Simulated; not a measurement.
LiMnO2: geometry relaxation (part 1 of 3)

System: LiMnO2 (8 atoms in the cell).
Method: DFT PBE, scalar-relativistic, plane waves, PAW, spin-polarised.

The structure derives from an entry of the Crystallography Open Database. It belongs to a series of runs on one base structure; here: volume × 0.94, shape and atoms relaxed. Figures and captions count atoms from 1; the log counts them from 0 in places.

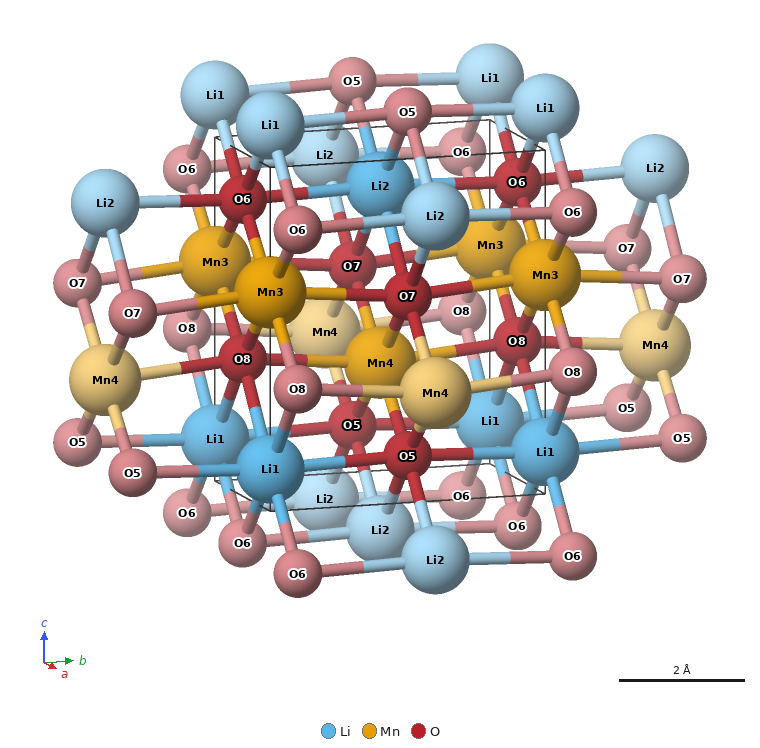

**Figure 1.** The structure as given in the input (ball-and-stick view of the cell of the calculation, seen slightly off an axis; neighbours outside the cell are drawn fainter; atoms are numbered from 1 in the order of the input). Near neighbours in the crystal (not all of them lie inside the picture): Li has 6 O at 2.01 to 2.33 Å; Mn has 6 O at 1.88 to 2.34 Å; O has 4 Li at 2.01 to 2.33 Å and 2 Mn at 1.88 Å; O has 2 Li at 2.08 Å and 4 Mn at 1.93 to 2.34 Å.

Input file
```yaml
crystal:
  lattice:
    - [2.7720270448, 0.0, 0.0]
    - [0.0, 4.6646034874, 0.0]
    - [0.0, 0.0, 5.6255290598]
  atoms:
    - { symbol: Li, position: [0.0, 0.0, 0.1226580359] }
    - { symbol: Li, position: [0.5, 0.5, 0.8773419641] }
    - { symbol: Mn, position: [0.0, 0.0, 0.6370148222], spin: 3.44 }
    - { symbol: Mn, position: [0.5, 0.5, 0.3629851778], spin: 3.44 }
    - { symbol: O, position: [0.0, 0.5, 0.1370164321] }
    - { symbol: O, position: [0.5, 0.0, 0.8629835679] }
    - { symbol: O, position: [0.0, 0.5, 0.6005330244], spin: 0.17 }
    - { symbol: O, position: [0.5, 0.0, 0.3994669756], spin: 0.17 }
basis:
  ecutwfc: 420
kpoints:
  mp_grid: { grid: [12, 8, 6] }
hamiltonian:
  xc: pbe
scf:
  occupations: { method: gaussian, width: 0.01 }
output:
  forces: true
  stress: true
  eigenvalues: true
  populations: true
magnetization:
  spin_polarized: true
relax:
  adjacent_minimum: "off"
  f_tol: 0.01
  max_steps: 30
  cell: { stress_tol: 0.1, fix: [volume] }
```

Machine: 2 threads of Arm Neoverse V1, 24 GiB of memory available, shared host.

Run as:
```bash
dft run input.yaml --threads 2 --pin off --max-ram 5120MiB --backend cpu --events-out ev --progress --plain --runs-dir out
```

The program's output
```
Engine: dft, aarch64-unknown-linux-gnu
Pseudopotentials: kind: paw
Pseudopotential: Li, paw, valence charge 3, recommended cutoff 420 eV (normal), Li.paw
Pseudopotential: Mn, paw, valence charge 15, recommended cutoff 420 eV (normal), Mn.paw
Pseudopotential: O, paw, valence charge 6, recommended cutoff 420 eV (normal), O.paw
Functional definition: PBE
  parameter kappa = 0.804
  parameter beta = 0.06672455060314922
  exchange = pbe_x(kappa = kappa, mu = beta*pi^2/3)
  correlation = pbe_c(beta = beta)
Crystal: 8 atoms, lattice volume = 72.740 Å³
Basis set: ecut = 420 eV, 1421 PW (Γ), exchange–correlation on 40×64×80 points (8 copies of the dense FFT grid, shifted against one another)
Bands: 42, of which v1, the nominal top of the filled ones, is band 30 counted from 1 (29 counted from 0)
Symmetry: 8 space group operations
Space group: Pmmn (ITA 59), of the structure as read, at distance tolerance 4.2e-5 Å
Magnetic group: BNS 59.405 (UNI 503), of the structure as read, at distance tolerance 4.2e-5 Å
k-points: 140 of 576
Non-local potential: Li, projectors of the file, l = 0: 3, l = 1: 2, l = 2: 1
Non-local potential: Mn, projectors of the file, l = 0: 3, l = 1: 2, l = 2: 3, l = 3: 1
Non-local potential: O, projectors of the file, l = 0: 2, l = 1: 2, l = 2: 1
PAW form: soft (Blöchl's): semilocal exchange-correlation on the pseudo side does not see the compensation charge
PAW one-centre angular grid: Li, 110 points (default); XC on 64 Gauss nodes
PAW one-centre angular grid: Mn, 590 points (default); XC on 64 Gauss nodes
PAW one-centre angular grid: O, 110 points (default); XC on 64 Gauss nodes
Initial density: superposition of atomic densities (chi_scale 0.1, normalization cell, long waves kept (reshape's long-wave potential 0.24 eV rms))
Starting moments: Σ|m| = 7.22 μB on 4 of 8 sites
Initial wavefunctions: pseudopotential atomic-orbital guess
Functional: x = pbe(κ = 0.804, μ = 0.2195149727645171), c = pbe(β = 0.06672455060314922)
SCF iter   1: F=—  HF=-10479.550768 eV  |F-HF|=—  |Δ(HF+E_count)|=         —  Δρ=1.12e-1 (↑1.12e-1 ↓6.36e-2)  dr2=1.81e1  dr2_m=8.06e-1  M=7.057 μB ∫|m|=7.159 μB  β_m=0.30  ethr=3.10e-3  ⟨swp⟩=5.7  Hψ=41125  notcnv=0
Mixer restart at iter 1: flushing history
preconditioner: auto → Kerker (q_TF=auto, 2.642 Å⁻¹)  [metal: Δε(μ)=0.001 eV  Ē_g=12.033 eV  σ=0.010 eV  W_gap=0.05  n_scr=24 (ndim 8)  ℏωp=27.5 eV  f_vac=0.000  D(μ)=6.41/eV (n_scr^D=72)]
spin=Collinear: Kerker preconditioning applied to the charge; magnetization (m = ρ↑ − ρ↓) channel mixes plain (no charge-response kernel on spin).
SCF iter   2: F=—  HF=-10478.756827 eV  |F-HF|=—  |Δ(HF+E_count)|=   7.94e-1  Δρ=5.57e-2 (↑5.57e-2 ↓2.74e-2)  dr2=4.05e0  dr2_m=3.82e-1  M=7.269 μB ∫|m|=7.324 μB  β_m=0.41  ethr=3.10e-3  ⟨swp⟩=3.0  Hψ=26625  notcnv=0  defer=1267
SCF iter   3: F=—  HF=-10479.960876 eV  |F-HF|=—  |Δ(HF+E_count)|=    1.20e0  Δρ=2.40e-2 (↑2.40e-2 ↓1.48e-2)  dr2=5.99e-1  dr2_m=1.21e-1  M=7.570 μB ∫|m|=7.610 μB  β_m=0.70  ethr=3.10e-3  ⟨swp⟩=3.4  Hψ=23542  notcnv=0  defer=1247
SCF iter   4: F=—  HF=-10481.249908 eV  |F-HF|=—  |Δ(HF+E_count)|=    1.29e0  Δρ=1.45e-2 (↑1.24e-2 ↓1.45e-2)  dr2=2.49e-1  dr2_m=6.53e-2  M=7.946 μB ∫|m|=7.982 μB  β_m=0.85  ethr=9.98e-4  ⟨swp⟩=2.2  Hψ=21380  notcnv=0  defer=1219
SCF iter   5: F=—  HF=-10481.427758 eV  |F-HF|=—  |Δ(HF+E_count)|=         —  Δρ=5.41e-3 (↑4.16e-3 ↓5.41e-3)  dr2=6.21e-2  dr2_m=5.15e-3  M=8.000 μB ∫|m|=8.059 μB  β_m=0.85  ethr=4.16e-4  ⟨swp⟩=2.5  Hψ=20089  notcnv=0  defer=1211
Mixer restart at iter 5: flushing history
SCF iter   6: F=—  HF=-10481.420846 eV  |F-HF|=—  |Δ(HF+E_count)|=   6.91e-3  Δρ=3.23e-3 (↑3.23e-3 ↓1.82e-3)  dr2=2.15e-2  dr2_m=1.56e-3  M=8.000 μB ∫|m|=8.061 μB  β_m=0.92  ethr=1.03e-4  ⟨swp⟩=3.0  Hψ=21465  notcnv=0  defer=1178
SCF iter   7: F=—  HF=-10481.420244 eV  |F-HF|=—  |Δ(HF+E_count)|=   6.01e-4  Δρ=1.40e-3 (↑1.40e-3 ↓9.76e-4)  dr2=7.32e-3  dr2_m=9.64e-5  M=8.000 μB ∫|m|=8.060 μB  β_m=0.89  ethr=3.58e-5  ⟨swp⟩=2.9  Hψ=21878  notcnv=0  defer=1178
SCF iter   8: F=—  HF=-10481.419245 eV  |F-HF|=—  |Δ(HF+E_count)|=   1.00e-3  Δρ=6.83e-4 (↑6.83e-4 ↓5.71e-4)  dr2=2.71e-3  dr2_m=1.34e-5  M=8.000 μB ∫|m|=8.060 μB  β_m=0.90  ethr=1.22e-5  ⟨swp⟩=2.8  Hψ=21717  notcnv=0  defer=1178
SCF iter   9: F=—  HF=-10481.418839 eV  |F-HF|=—  |Δ(HF+E_count)|=   4.06e-4  Δρ=3.14e-4 (↑3.14e-4 ↓2.75e-4)  dr2=4.28e-4  dr2_m=1.75e-6  M=8.000 μB ∫|m|=8.059 μB  β_m=0.92  ethr=4.51e-6  ⟨swp⟩=2.5  Hψ=17589  notcnv=0  defer=1178
SCF iter  10: F=—  HF=-10481.418828 eV  |F-HF|=—  |Δ(HF+E_count)|=   1.14e-5  Δρ=1.71e-4 (↑1.45e-4 ↓1.71e-4)  dr2=5.91e-5  dr2_m=7.12e-7  M=8.000 μB ∫|m|=8.059 μB  β_m=0.96  ethr=7.14e-7  ⟨swp⟩=2.0  Hψ=18962  notcnv=0  defer=1178
SCF iter  11: F=—  HF=-10481.418987 eV  |F-HF|=—  |Δ(HF+E_count)|=   1.59e-4  Δρ=3.57e-5 (↑3.57e-5 ↓3.48e-5)  dr2=3.26e-6  dr2_m=2.74e-8  M=8.000 μB ∫|m|=8.059 μB  β_m=0.98  ethr=9.84e-8  ⟨swp⟩=2.0  Hψ=20742  notcnv=0  defer=1178
SCF iter  12: F=—  HF=-10481.418988 eV  |F-HF|=—  |Δ(HF+E_count)|=   1.16e-6  Δρ=1.06e-5 (↑1.06e-5 ↓8.98e-6)  dr2=3.02e-7  dr2_m=4.63e-9  M=8.000 μB ∫|m|=8.059 μB  β_m=0.99  ethr=5.44e-9  ⟨swp⟩=2.0  Hψ=16077  notcnv=0  defer=1178
SCF iter  13: F=-10481.418988 eV  HF=-10481.418988 eV  |F-HF|=1.77e-8  |Δ(HF+E_count)|=   6.17e-8  Δρ=4.51e-6 (↑4.51e-6 ↓4.23e-6)  dr2=3.59e-8  dr2_m=1.70e-10  M=8.000 μB ∫|m|=8.059 μB  ethr=1.67e-10  ⟨swp⟩=9.7  Hψ=52918  notcnv=0
SCF 1 converged in 13 iterations: F = -10481.418988 eV  dr2 = 3.59e-8
  greatest PAW one-centre occupation: 1.002 electrons in one spin orbital (limit 2), on the Mn atom at site 3 (counted from 0), in its partial waves of l = 1
relax step   1: F+E_penalty+E_count = -10481.41898785 eV  Δ(F+E_penalty+E_count) = +0.000e0 eV  max|allowed force component| = 3.616e-1 eV/Å  Δτ_max = 0.0000 Å  P = +8.362 GPa  Ω = 72.740 Å³  fix = [volume]  reactions: volume +8.362 GPa  (13 SCF iters, dr2 threshold 1.00e-7 eV, accepted)
Basis set: ecut = 420 eV, 1417 PW (Γ), exchange–correlation on 40×64×80 points (8 copies of the dense FFT grid, shifted against one another)
Initial density: handed on by an earlier stage of this run
Starting moments: Σ|m| = 7.22 μB on 4 of 8 sites; this step starts from the density that it was given
Initial wavefunctions: those handed on with the density
iter 1 solved again at ethr=4.69e-6 eV; its pass at ethr=3.10e-3 eV (dr2=2.82e-3 eV) is discarded
SCF iter   1: F=—  HF=-10481.427606 eV  |F-HF|=—  |Δ(HF+E_count)|=         —  Δρ=2.54e-3 (↑2.54e-3 ↓1.09e-3)  dr2=2.86e-3  dr2_m=1.16e-3  M=8.000 μB ∫|m|=8.060 μB  β_m=0.65  ethr=4.69e-6  ⟨swp⟩=3.3  Hψ=53181  notcnv=0
preconditioner: auto → Resta (q_TF=auto, 2.642 Å⁻¹)  ε∞=5.8  [insulator: Δε(μ)=0.229 eV  Ē_g=12.531 eV  σ=0.010 eV  W_gap=1.00  n_scr=24 (ndim 8)  ℏωp=27.5 eV  f_vac=0.000  D(μ)=0.00/eV (n_scr^D=0)  ε∞_Penn≈5.8]
spin=Collinear: Resta preconditioning applied to the charge; magnetization (m = ρ↑ − ρ↓) channel mixes plain (no charge-response kernel on spin).
SCF iter   2: F=—  HF=-10481.428895 eV  |F-HF|=—  |Δ(HF+E_count)|=   1.29e-3  Δρ=8.32e-4 (↑8.32e-4 ↓4.65e-4)  dr2=2.44e-4  dr2_m=1.73e-4  M=8.000 μB ∫|m|=8.060 μB  β_m=0.53  ethr=4.69e-6  ⟨swp⟩=2.5  Hψ=20396  notcnv=0
SCF iter   3: F=—  HF=-10481.429414 eV  |F-HF|=—  |Δ(HF+E_count)|=   5.20e-4  Δρ=3.77e-4 (↑3.77e-4 ↓3.05e-4)  dr2=8.82e-5  dr2_m=4.77e-5  M=8.000 μB ∫|m|=8.061 μB  β_m=0.72  ethr=4.06e-7  ⟨swp⟩=2.0  Hψ=22730  notcnv=0
SCF iter   4: F=—  HF=-10481.429810 eV  |F-HF|=—  |Δ(HF+E_count)|=   3.95e-4  Δρ=2.01e-4 (↑8.44e-5 ↓2.01e-4)  dr2=7.20e-5  dr2_m=5.05e-6  M=8.000 μB ∫|m|=8.061 μB  β_m=0.86  ethr=1.47e-7  ⟨swp⟩=2.0  Hψ=21966  notcnv=0
SCF iter   5: F=—  HF=-10481.429873 eV  |F-HF|=—  |Δ(HF+E_count)|=   6.36e-5  Δρ=1.19e-4 (↑1.19e-4 ↓4.58e-5)  dr2=6.14e-6  dr2_m=2.37e-6  M=8.000 μB ∫|m|=8.062 μB  β_m=0.87  ethr=1.20e-7  ⟨swp⟩=2.0  Hψ=23059  notcnv=0
SCF iter   6: F=—  HF=-10481.429868 eV  |F-HF|=—  |Δ(HF+E_count)|=   5.38e-6  Δρ=3.23e-5 (↑3.23e-5 ↓3.21e-5)  dr2=1.97e-6  dr2_m=1.33e-8  M=8.000 μB ∫|m|=8.062 μB  β_m=0.92  ethr=1.02e-8  ⟨swp⟩=2.0  Hψ=19600  notcnv=0
SCF iter   7: F=—  HF=-10481.429871 eV  |F-HF|=—  |Δ(HF+E_count)|=   2.90e-6  Δρ=7.63e-6 (↑6.10e-6 ↓7.63e-6)  dr2=9.93e-8  dr2_m=1.93e-9  M=8.000 μB ∫|m|=8.062 μB  β_m=0.96  ethr=3.28e-9  ⟨swp⟩=2.0  Hψ=18300  notcnv=0
SCF iter   8: F=-10481.429871 eV  HF=-10481.429871 eV  |F-HF|=1.25e-8  |Δ(HF+E_count)|=   1.04e-7  Δρ=2.79e-6 (↑2.79e-6 ↓2.02e-6)  dr2=1.71e-8  dr2_m=2.48e-10  M=8.000 μB ∫|m|=8.062 μB  ethr=1.66e-10  ⟨swp⟩=1.4  Hψ=33378  notcnv=0
SCF 2 converged in 8 iterations: F = -10481.429871 eV  dr2 = 1.71e-8
relax step   2: F+E_penalty+E_count = -10481.42987079 eV  Δ(F+E_penalty+E_count) = -1.088e-2 eV  max|allowed force component| = 1.815e-1 eV/Å  Δτ_max = 0.0142 Å  P = +7.308 GPa  Ω = 72.740 Å³  energy of the carried Pulay correction = +1.035e-16 eV  fix = [volume]  reactions: volume +7.308 GPa  (8 SCF iters, dr2 threshold 8.00e-7 eV, accepted)
Basis set: ecut = 420 eV, 1413 PW (Γ), exchange–correlation on 40×64×80 points (8 copies of the dense FFT grid, shifted against one another)
iter 1 solved again at ethr=3.10e-6 eV; its pass at ethr=3.10e-3 eV (dr2=1.86e-3 eV) is discarded
SCF iter   1: F=—  HF=-10481.433456 eV  |F-HF|=—  |Δ(HF+E_count)|=         —  Δρ=1.24e-3 (↑1.24e-3 ↓7.79e-4)  dr2=1.92e-3  dr2_m=1.22e-4  M=8.000 μB ∫|m|=8.063 μB  β_m=0.65  ethr=3.10e-6  ⟨swp⟩=3.2  Hψ=53097  notcnv=0
preconditioner: auto → Resta (q_TF=auto, 2.642 Å⁻¹)  ε∞=5.8  [insulator: Δε(μ)=0.186 eV  Ē_g=12.513 eV  σ=0.010 eV  W_gap=1.00  n_scr=24 (ndim 8)  ℏωp=27.5 eV  f_vac=0.000  D(μ)=0.00/eV (n_scr^D=0)  ε∞_Penn≈5.8]
spin=Collinear: Resta preconditioning applied to the charge; magnetization (m = ρ↑ − ρ↓) channel mixes plain (no charge-response kernel on spin).
SCF iter   2: F=—  HF=-10481.434369 eV  |F-HF|=—  |Δ(HF+E_count)|=   9.13e-4  Δρ=4.04e-4 (↑4.04e-4 ↓3.11e-4)  dr2=1.41e-4  dr2_m=1.79e-5  M=8.000 μB ∫|m|=8.063 μB  β_m=0.45  ethr=3.10e-6  ⟨swp⟩=2.5  Hψ=20903  notcnv=0
SCF iter   3: F=—  HF=-10481.434679 eV  |F-HF|=—  |Δ(HF+E_count)|=   3.10e-4  Δρ=2.30e-4 (↑1.97e-4 ↓2.30e-4)  dr2=5.99e-5  dr2_m=1.00e-5  M=8.000 μB ∫|m|=8.063 μB  β_m=0.71  ethr=2.36e-7  ⟨swp⟩=2.0  Hψ=21832  notcnv=0
SCF iter   4: F=—  HF=-10481.435129 eV  |F-HF|=—  |Δ(HF+E_count)|=   4.50e-4  Δρ=2.03e-4 (↑7.69e-5 ↓2.03e-4)  dr2=6.75e-5  dr2_m=5.16e-6  M=8.000 μB ∫|m|=8.063 μB  β_m=0.86  ethr=9.98e-8  ⟨swp⟩=2.0  Hψ=21292  notcnv=0
SCF iter   5: F=—  HF=-10481.435246 eV  |F-HF|=—  |Δ(HF+E_count)|=   1.17e-4  Δρ=1.53e-4 (↑1.53e-4 ↓5.51e-5)  dr2=1.23e-5  dr2_m=2.51e-6  M=8.000 μB ∫|m|=8.064 μB  β_m=0.79  ethr=9.98e-8  ⟨swp⟩=2.1  Hψ=23579  notcnv=0
SCF iter   6: F=—  HF=-10481.435243 eV  |F-HF|=—  |Δ(HF+E_count)|=   3.49e-6  Δρ=3.47e-5 (↑3.47e-5 ↓2.45e-5)  dr2=1.52e-6  dr2_m=2.56e-8  M=8.000 μB ∫|m|=8.064 μB  β_m=0.89  ethr=2.04e-8  ⟨swp⟩=2.0  Hψ=21031  notcnv=0
SCF iter   7: F=—  HF=-10481.435245 eV  |F-HF|=—  |Δ(HF+E_count)|=   2.27e-6  Δρ=6.37e-6 (↑6.37e-6 ↓3.72e-6)  dr2=6.82e-8  dr2_m=3.11e-9  M=8.000 μB ∫|m|=8.064 μB  β_m=0.95  ethr=2.53e-9  ⟨swp⟩=2.0  Hψ=20111  notcnv=0
SCF iter   8: F=-10481.435245 eV  HF=-10481.435245 eV  |F-HF|=1.07e-8  |Δ(HF+E_count)|=   1.47e-9  Δρ=3.00e-6 (↑1.68e-6 ↓3.00e-6)  dr2=1.44e-8  dr2_m=6.07e-10  M=8.000 μB ∫|m|=8.064 μB  ethr=1.14e-10  ⟨swp⟩=1.5  Hψ=29918  notcnv=0
SCF 3 converged in 8 iterations: F = -10481.435245 eV  dr2 = 1.44e-8
```

Timing: the PBE fixed-volume relaxation behind this (8 atoms in its input) took 4 min of wall time on 2 threads of Arm Neoverse V1. The machine was shared with other jobs. The program was a development build.
